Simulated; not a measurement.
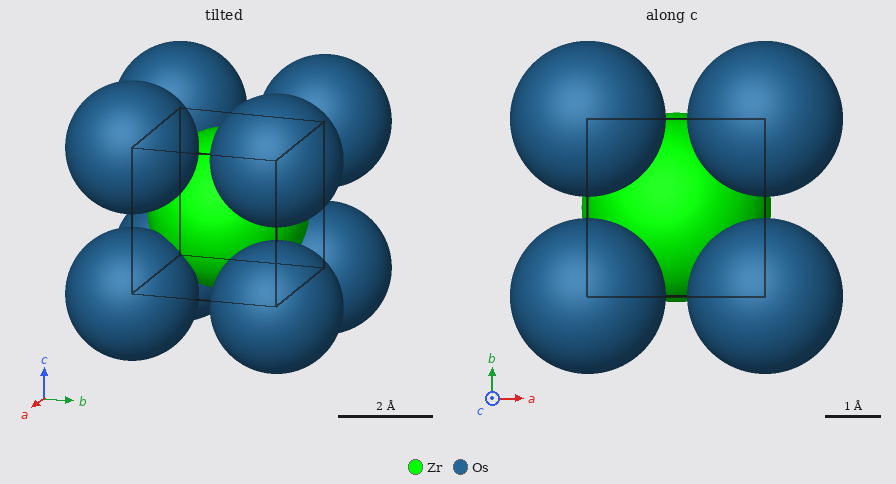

An orthographic space-filling view of the structure, slightly off an axis and along the c axis. The conventional unit cell is outlined; an atom on or near a face, edge or corner is repeated at each equivalent position. Cell: a = 3.27 Å, b = 3.27 Å, c = 3.27 Å, α = 90.00°, β = 90.00°, γ = 90.00°.

The structure was taken from a structure as deposited in the Crystallography Open Database. Earlier steps of the study may have refined or changed the cell and positions. The program was used for an electronic-structure calculation on it.

Q: Give a description of the structure.

A: The formula is ZrOs. It belongs to space group Pm-3m (No. 221) and has a primitive cubic lattice. It adopts the structure known as caesium chloride (CsCl, B2) type. There are 2 atoms in the cell: 1 Zr, 1 Os. The coordination shell of Zr holds eight Os in a cubic arrangement at about 2.8 Å. Each Os atom is coordinated by eight Zr in a cubic arrangement at about 2.8 Å. Not all metal-metal contacts are counted.

Level of theory: DFT r2SCAN, scalar-relativistic, plane waves, PAW. Settings were plane waves up to 500 eV, 14×14×14 k-mesh, Gaussian smearing of 0.1 eV, no spin polarisation.

Q: Is the electronic structure metallic or gapped?

A: A metal: bands cross the Fermi level.

Q: What are the atomic charges by Bader's partition?

A: Zr +1.68 e; Os -1.68 e.

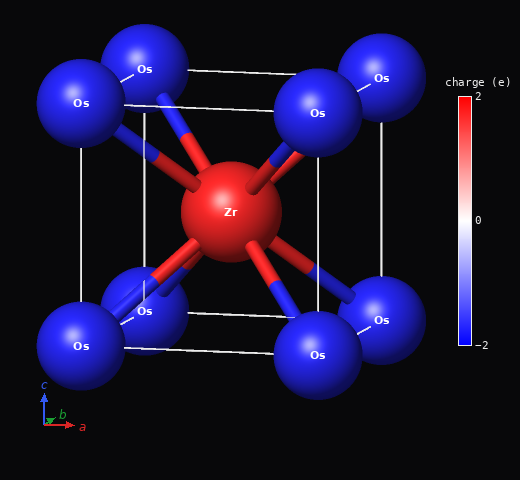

The atoms coloured by those charges. The run's cell of 2 atoms is drawn.

Q: Has the structure come to rest?

A: Yes. All forces vanish to within 0.01 eV/Å. The pressure is 0.0 GPa, close to zero.

The r2SCAN single point behind this (2 atoms in its input) took 51 s (wall time) on one thread of Arm Neoverse N1. The command was `dft run input.yaml --threads 1 --pin off --max-ram 2560MiB --backend cpu --events-out ev --progress --plain --runs-dir out`. The host was shared with other jobs. The program was a development build.
